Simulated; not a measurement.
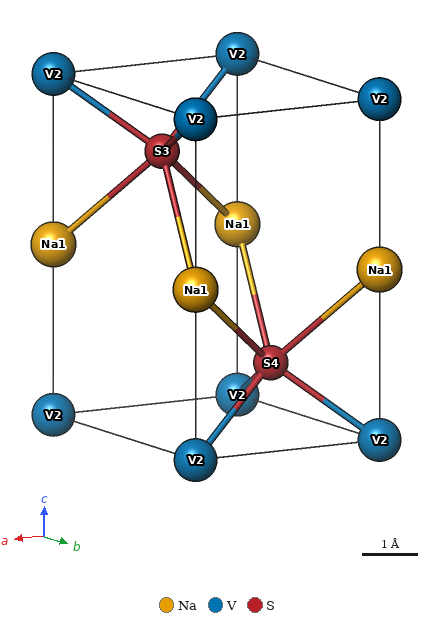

**Figure 1.** The structure (ball-and-stick view of the cell of the calculation, seen at an oblique angle; atoms are numbered from 1 in the order of the input). An atom can appear more than once, as a periodic image.

## Two runs on NaVS$_{2}$

System: NaVS$_{2}$ (4 atoms in the cell).
Method of run 1: DFT LDA, scalar-relativistic, plane waves, PAW, spin-polarised.

The structure derives from a Materials Project entry. Text and figures count atoms from 1; the logs count them from 0 in places.

## Input file, run 1
```yaml
crystal:
  lattice:
    - [3.5491938554, 0.0, 0.0]
    - [-1.7745969277, 3.0736920417, 0.0]
    - [0.0, 0.0, 6.688047]
  atoms:
    - { symbol: Na, position: [0.0, 0.0, 0.5] }
    - { symbol: V, position: [0.0, 0.0, 0.0], spin: 2.0 }
    - { symbol: S, position: [0.66666667, 0.33333333, 0.797958] }
    - { symbol: S, position: [0.33333333, 0.66666667, 0.202042] }
magnetization:
  spin_polarized: true
basis:
  ecutwfc: 420
  fft_grid_basis: typed
kpoints:
  mp_grid: { grid: [9, 9, 4] }
hamiltonian:
  xc: lda
  pseudopotentials: { kind: paw }
scf:
  occupations: { method: gaussian, width: 0.05 }
output:
  forces: true
  stress: true
  eigenvalues: true
  bader: true
  write_density: true
  volumetric_format: npy
  populations: true
  elf: true
```

Launched with:
```bash
dft run input.yaml --threads 2 --pin off --max-ram 4096MiB --backend cpu --events-out ev --progress --plain --runs-dir out
```

Hardware: 2 threads of Arm Neoverse N1, 98 GiB of memory available, shared host.

## Output, shortened to warnings, some set-up lines, iterations and results (run 1)
```
Basis set: ecut = 420 eV, 1409 PW (Γ)
Symmetry: 12 space group operations
k-points: 43 of 324
Initial density: superposition of atomic densities (chi_scale 0.1, normalization cell, long waves kept (reshape's long-wave potential 0.21 eV rms))
[...]
SCF iter   1: F=—  HF=-6071.012619 eV  |F-HF|=—  |Δ(HF+E_count)|=         —  Δρ=3.80e-2 (↑3.80e-2 ↓2.44e-2)  dr2=2.52e0  dr2_m=3.15e-1  M=1.370 μB ∫|m|=1.421 μB  β_m=0.30  …
SCF iter   2: F=—  HF=-6070.402875 eV  |F-HF|=—  |Δ(HF+E_count)|=   6.10e-1  Δρ=1.79e-2 (↑1.79e-2 ↓1.58e-2)  dr2=1.17e0  dr2_m=3.63e-2  M=1.839 μB ∫|m|=1.908 μB  β_m=0.40  …
SCF iter   3: F=—  HF=-6070.205001 eV  |F-HF|=—  |Δ(HF+E_count)|=   1.98e-1  Δρ=1.23e-2 (↑1.23e-2 ↓8.91e-3)  dr2=4.31e-1  dr2_m=2.90e-2  M=1.994 μB ∫|m|=2.100 μB  β_m=0.67  …
SCF iter   4: F=—  HF=-6070.180892 eV  |F-HF|=—  |Δ(HF+E_count)|=   2.41e-2  Δρ=2.86e-3 (↑2.86e-3 ↓2.55e-3)  dr2=4.48e-2  dr2_m=3.39e-4  M=2.000 μB ∫|m|=2.143 μB  β_m=0.81  …
SCF iter   5: F=—  HF=-6070.161948 eV  |F-HF|=—  |Δ(HF+E_count)|=   1.89e-2  Δρ=1.67e-3 (↑1.67e-3 ↓1.19e-3)  dr2=5.51e-3  dr2_m=6.56e-4  M=2.000 μB ∫|m|=2.148 μB  β_m=0.90  …
SCF iter   6: F=—  HF=-6070.163043 eV  |F-HF|=—  |Δ(HF+E_count)|=   1.09e-3  Δρ=1.71e-3 (↑1.71e-3 ↓4.12e-4)  dr2=3.89e-3  dr2_m=5.82e-4  M=2.000 μB ∫|m|=2.143 μB  β_m=0.95  …
SCF iter   7: F=—  HF=-6070.162620 eV  |F-HF|=—  |Δ(HF+E_count)|=   4.22e-4  Δρ=7.50e-4 (↑3.86e-4 ↓7.50e-4)  dr2=4.76e-4  dr2_m=1.18e-4  M=2.000 μB ∫|m|=2.147 μB  β_m=0.81  …
SCF iter   8: F=—  HF=-6070.162665 eV  |F-HF|=—  |Δ(HF+E_count)|=   4.41e-5  Δρ=3.64e-4 (↑3.64e-4 ↓3.48e-4)  dr2=7.70e-5  dr2_m=7.57e-5  M=2.000 μB ∫|m|=2.145 μB  β_m=0.90  …
SCF iter   9: F=—  HF=-6070.162644 eV  |F-HF|=—  |Δ(HF+E_count)|=   2.01e-5  Δρ=1.14e-4 (↑1.14e-4 ↓6.32e-5)  dr2=9.53e-6  dr2_m=4.57e-6  M=2.000 μB ∫|m|=2.145 μB  β_m=0.95  …
SCF iter  10: F=—  HF=-6070.162644 eV  |F-HF|=—  |Δ(HF+E_count)|=   4.48e-7  Δρ=5.23e-5 (↑5.23e-5 ↓1.71e-5)  dr2=2.93e-6  dr2_m=6.75e-7  M=2.000 μB ∫|m|=2.144 μB  β_m=0.98  …
SCF iter  11: F=—  HF=-6070.162644 eV  |F-HF|=—  |Δ(HF+E_count)|=   2.15e-7  Δρ=5.29e-6 (↑5.29e-6 ↓3.05e-6)  dr2=5.20e-8  dr2_m=3.24e-9  M=2.000 μB ∫|m|=2.144 μB  β_m=0.99  …
SCF iter  12: F=-6070.162644 eV  HF=-6070.162644 eV  |F-HF|=2.95e-8  |Δ(HF+E_count)|=   1.65e-8  Δρ=3.61e-6 (↑3.61e-6 ↓1.83e-6)  dr2=3.45e-8  dr2_m=8.88e-10  M=2.000 μB …
SCF 1 converged in 12 iterations: F = -6070.162644 eV  dr2 = 3.45e-8
SCF converged after 12 iterations
Magnetization: 2.0000 μB (18.0000 up, 16.0000 down)
Absolute magnetization: 2.1446 μB (∫|ρ↑−ρ↓|, with the PAW one-centre terms)
Spin contamination: 0.0276 ħ² per cell (⟨S²⟩ above its minimum at these occupations)
Per-site moments (μB) at R_I (Å): [(0.007393367430527511, 1.179057962840246), (1.6723094294117122, 1.012504465899153), (-0.019287444373627425, 1.012504465899153), (-0.019287444373627383, 1.012504465899153)]
Free energy (F): -6070.162644 eV
Harris-Foulkes:  -6070.162644 eV  (|F-HF|=2.95e-8)
Internal energy: -6070.154541 eV  (E = F + TS)
E sigma→0 (E₀):  -6070.158593 eV
Entropy (-TS):   -0.008102 eV (-2.026 meV/atom)
Fermi energy:    7.772279 eV
--- Per-component energies (eV) ---
  E_band       = -434.501191
  E_kinetic    = 670.130209
  E_local      = -2978.296344  (includes V_loc(G=0)·N_el)
  E_nonlocal   = 135.822566
  E_hartree    = 1189.040431
  E_xc         = -359.929764
  E_vxc        = -389.930491  (∫ρ·V_xc dr)
  E_paw        = -2444.424873  (= ΣΔE_a)
  E_vpaw       = -250.317428  (= ΣTr[D̂ρ^β])
  E_aug_tail   = 0.000249  (compensation charges beyond the density's cutoff)
  E_ewald      = -2283.290451
  E_core_change = 0.793435  (= ΣΔE_core)
  E_smearing   = -0.008102  (= −TS)
  E_closure    = -0.000000  (closes the sum)
  Σ components = -6070.162644   (vs F -6070.162644, Δ=0.00e0)
--- Forces (eV/Å), atoms counted from 1 ---
  atom   1  Na     0.00000000     0.00000000     0.00000000
  atom   2  V     -0.00000000     0.00000000     0.00000000
  atom   3  S      0.00000000    -0.00000000     0.35041580
  atom   4  S      0.00000000     0.00000000    -0.35041580
  max |Σ_I F_I| component: 9.25e-18 eV/Å
--- Stress (GPa, compression-positive) ---
       -5.774421       0.000000       0.000000
        0.000000      -5.774421      -0.000000
        0.000000      -0.000000      -5.570763
  P = ⅓ Tr σ = -5.7065 GPa (-57.065 kbar)
--- Löwdin populations: 4 sites ---
  site symbol       q [e]    m [muB]
     0     Na      8.3634     0.0143
     1      V     12.2378     2.0437
     2      S      6.6064    -0.0504
     3      S      6.6064    -0.0504
  spilling = 0.005469 (of n_electrons = 34.000000)
--- Bader charges: 4 sites ---
  site symbol  charge [e]  shift [e]    m [muB]
     0     Na      0.8175     0.0002     0.0078
     1      V      1.3676     0.0016     1.8454
     2      S     -1.0925     0.0009     0.0734
     3      S     -1.0925     0.0009     0.0734
  estimated error of the sums over rays = 4.7e-4 e
```

For run 2 the input was changed thus:
```diff
-    - { symbol: Na, position: [0.0, 0.0, 0.5] }
-    - { symbol: V, position: [0.0, 0.0, 0.0], spin: 2.0 }
-    - { symbol: S, position: [0.66666667, 0.33333333, 0.797958] }
-    - { symbol: S, position: [0.33333333, 0.66666667, 0.202042] }
+    - { symbol: Na, position: [0.0, 0.0, 0.5], spin: 0.01 }
+    - { symbol: V, position: [0.0, 0.0, 0.0], spin: 1.67 }
+    - { symbol: S, position: [0.66666667, 0.33333333, 0.797958], spin: -0.02 }
+    - { symbol: S, position: [0.33333333, 0.66666667, 0.202042], spin: -0.02 }
-  xc: lda
+  xc: pbesol
-  elf: true
```

What does this change do to the results?

The total energies belong to different methods, so their difference says nothing on which is more stable or more accurate. The pressure goes from −5.71 to −2.94 GPa. The largest force goes from 0.350 to 0.220 eV/Å. The functional changes from LDA to PBEsol. The SCF takes 13 iterations against 12.

## Output, shortened to warnings, some set-up lines, iterations and results (run 2)
```
Basis set: ecut = 420 eV, 1409 PW (Γ), exchange–correlation on 48×48×90 points (8 copies of the dense FFT grid, shifted against one another)
Symmetry: 12 space group operations
k-points: 43 of 324
Initial density: superposition of atomic densities (chi_scale 0.1, normalization cell, long waves kept (reshape's long-wave potential 0.21 eV rms))
[...]
SCF iter   1: F=—  HF=-6134.560289 eV  |F-HF|=—  |Δ(HF+E_count)|=         —  Δρ=3.94e-2 (↑3.94e-2 ↓3.05e-2)  dr2=2.44e0  dr2_m=4.51e-1  M=0.797 μB ∫|m|=0.912 μB  β_m=0.30  …
SCF iter   2: F=—  HF=-6134.506368 eV  |F-HF|=—  |Δ(HF+E_count)|=   5.39e-2  Δρ=2.00e-2 (↑2.00e-2 ↓1.78e-2)  dr2=1.18e0  dr2_m=7.13e-2  M=1.671 μB ∫|m|=1.757 μB  β_m=0.34  …
SCF iter   3: F=—  HF=-6134.808392 eV  |F-HF|=—  |Δ(HF+E_count)|=   3.02e-1  Δρ=1.92e-2 (↑1.92e-2 ↓1.56e-2)  dr2=5.57e-1  dr2_m=1.35e-1  M=1.937 μB ∫|m|=2.054 μB  β_m=0.67  …
SCF iter   4: F=—  HF=-6135.068939 eV  |F-HF|=—  |Δ(HF+E_count)|=   2.61e-1  Δρ=8.90e-3 (↑8.90e-3 ↓7.53e-3)  dr2=1.40e-1  dr2_m=2.86e-2  M=2.000 μB ∫|m|=2.165 μB  β_m=0.68  …
SCF iter   5: F=—  HF=-6135.080704 eV  |F-HF|=—  |Δ(HF+E_count)|=   1.18e-2  Δρ=1.66e-3 (↑1.66e-3 ↓1.21e-3)  dr2=1.42e-2  dr2_m=4.56e-4  M=2.000 μB ∫|m|=2.195 μB  β_m=0.84  …
SCF iter   6: F=—  HF=-6135.077487 eV  |F-HF|=—  |Δ(HF+E_count)|=   3.22e-3  Δρ=1.56e-3 (↑1.39e-3 ↓1.56e-3)  dr2=9.10e-4  dr2_m=1.36e-3  M=2.000 μB ∫|m|=2.204 μB  β_m=0.83  …
SCF iter   7: F=—  HF=-6135.077778 eV  |F-HF|=—  |Δ(HF+E_count)|=   2.91e-4  Δρ=1.25e-3 (↑1.25e-3 ↓9.76e-4)  dr2=3.22e-4  dr2_m=7.94e-4  M=2.000 μB ∫|m|=2.202 μB  β_m=0.91  …
SCF iter   8: F=—  HF=-6135.077676 eV  |F-HF|=—  |Δ(HF+E_count)|=   1.02e-4  Δρ=5.67e-4 (↑5.67e-4 ↓5.35e-4)  dr2=4.34e-5  dr2_m=1.98e-4  M=2.000 μB ∫|m|=2.201 μB  β_m=0.96  …
SCF iter   9: F=—  HF=-6135.077655 eV  |F-HF|=—  |Δ(HF+E_count)|=   2.14e-5  Δρ=3.21e-4 (↑3.21e-4 ↓9.25e-5)  dr2=6.54e-5  dr2_m=2.67e-5  M=2.000 μB ∫|m|=2.199 μB  β_m=0.98  …
SCF iter  10: F=—  HF=-6135.077662 eV  |F-HF|=—  |Δ(HF+E_count)|=   6.61e-6  Δρ=2.04e-4 (↑2.04e-4 ↓1.12e-4)  dr2=1.51e-5  dr2_m=1.64e-5  M=2.000 μB ∫|m|=2.199 μB  β_m=0.99  …
SCF iter  11: F=—  HF=-6135.077658 eV  |F-HF|=—  |Δ(HF+E_count)|=   3.25e-6  Δρ=1.22e-5 (↑1.22e-5 ↓1.17e-5)  dr2=1.97e-7  dr2_m=6.46e-8  M=2.000 μB ∫|m|=2.199 μB  β_m=0.99  …
SCF iter  12: F=—  HF=-6135.077659 eV  |F-HF|=—  |Δ(HF+E_count)|=   1.52e-7  Δρ=2.71e-6 (↑2.71e-6 ↓2.02e-6)  dr2=2.33e-8  dr2_m=6.99e-10  M=2.000 μB ∫|m|=2.199 μB  β_m=1.00  …
SCF iter  13: F=-6135.077659 eV  HF=-6135.077659 eV  |F-HF|=6.46e-9  |Δ(HF+E_count)|=   7.04e-9  Δρ=1.45e-6 (↑1.45e-6 ↓9.41e-7)  dr2=9.24e-9  dr2_m=9.66e-11  M=2.000 μB …
SCF 1 converged in 13 iterations: F = -6135.077659 eV  dr2 = 9.24e-9
SCF converged after 13 iterations
Magnetization: 2.0000 μB (18.0000 up, 16.0000 down)
Absolute magnetization: 2.1990 μB (∫|ρ↑−ρ↓|, with the PAW one-centre terms)
Spin contamination: 0.0328 ħ² per cell (⟨S²⟩ above its minimum at these occupations)
Per-site moments (μB) at R_I (Å): [(0.006709498175923842, 1.179057962840246), (1.6940778119075053, 1.012504465899153), (-0.03200215085861677, 1.012504465899153), (-0.03200215085861684, 1.012504465899153)]
Free energy (F): -6135.077659 eV
Harris-Foulkes:  -6135.077659 eV  (|F-HF|=6.46e-9)
Internal energy: -6135.069703 eV  (E = F + TS)
E sigma→0 (E₀):  -6135.073681 eV
Entropy (-TS):   -0.007956 eV (-1.989 meV/atom)
Fermi energy:    7.891750 eV
--- Per-component energies (eV) ---
  E_band       = -430.083718
  E_kinetic    = 669.608672
  E_local      = -2972.167313  (includes V_loc(G=0)·N_el)
  E_nonlocal   = 130.408770
  E_hartree    = 1189.113631
  E_xc         = -360.159765
  E_vxc        = -389.301470  (∫ρ·V_xc dr)
  E_paw        = -2508.911767  (= ΣΔE_a)
  E_vpaw       = -246.863871  (= ΣTr[D̂ρ^β])
  E_aug_tail   = 0.000249  (compensation charges beyond the density's cutoff)
  E_ewald      = -2283.290451
  E_core_change = 0.328271  (= ΣΔE_core)
  E_smearing   = -0.007956  (= −TS)
  E_closure    = 0.000000  (closes the sum)
  Σ components = -6135.077659   (vs F -6135.077659, Δ=0.00e0)
--- Forces (eV/Å), atoms counted from 1 ---
  atom   1  Na     0.00000000     0.00000000     0.00000000
  atom   2  V     -0.00000000    -0.00000000     0.00000000
  atom   3  S      0.00000000    -0.00000000     0.22038096
  atom   4  S      0.00000000     0.00000000    -0.22038096
  max |Σ_I F_I| component: 1.85e-17 eV/Å
--- Stress (GPa, compression-positive) ---
       -3.034165       0.000000       0.000000
        0.000000      -3.034165      -0.000000
        0.000000      -0.000000      -2.741661
  P = ⅓ Tr σ = -2.9367 GPa (-29.367 kbar)
--- Löwdin populations: 4 sites ---
  site symbol       q [e]    m [muB]
     0     Na      8.3543     0.0133
     1      V     12.2145     2.0762
     2      S      6.6229    -0.0672
     3      S      6.6229    -0.0672
  spilling = 0.005457 (of n_electrons = 34.000000)
--- Bader charges: 4 sites ---
  site symbol  charge [e]  shift [e]    m [muB]
     0     Na      0.8321     0.0002     0.0070
     1      V      1.4168     0.0017     1.8718
     2      S     -1.1245     0.0009     0.0606
     3      S     -1.1245     0.0009     0.0606
  estimated error of the sums over rays = 4.8e-4 e
```

## The two runs side by side

```tsv
quantity	run 1	run 2
outcome	converged	converged
free energy per atom (eV)	−1517.5407	−1533.7694
energy per atom, smearing taken to zero (eV)	−1517.5396	−1533.7684
gap on the mesh (eV)	0.00	0.00
net moment of the cell (μB)	2.00	2.00
absolute moment of the cell (μB)	2.14	2.20
pressure (GPa)	−5.71	−2.94
largest force (eV/Å)	0.350	0.220
SCF iterations	12	13
irreducible k-points	43	43
plane waves at Γ	1409	1409
wall time (shared host)	36 s	36 s
```

For run 1: The cell is under a tension of 5.7 GPa at this level, so it is not at its volume of zero pressure.
